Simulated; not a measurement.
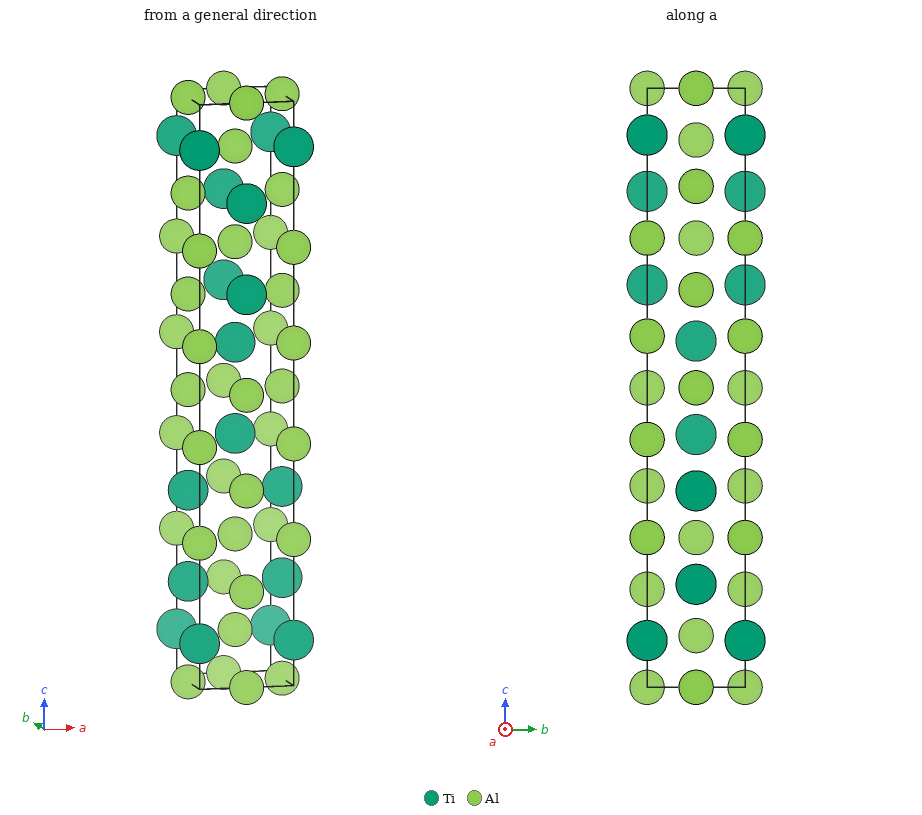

The image is a spheres-only drawing of a crystal, viewed from a general direction and along the a axis. One conventional unit cell is framed, with atoms on its boundary repeated.

### Count the atoms and give the formula.

TiAl$_{2}$. The cell holds 8 Ti, 16 Al, counting shared atoms by their share.

### What are the crystal system and the lattice centring?

Body-centred tetragonal.

Origin of the cell: a structure listed in the Materials Project. The structure drawn was relaxed with the program, DFT r2SCAN, scalar-relativistic, plane waves, PAW.

A run of the r2SCAN cell relaxation behind this took 4.6 min (wall time) on 2 threads of virtual AMD Turin (Zen 5). Shared host; development build.
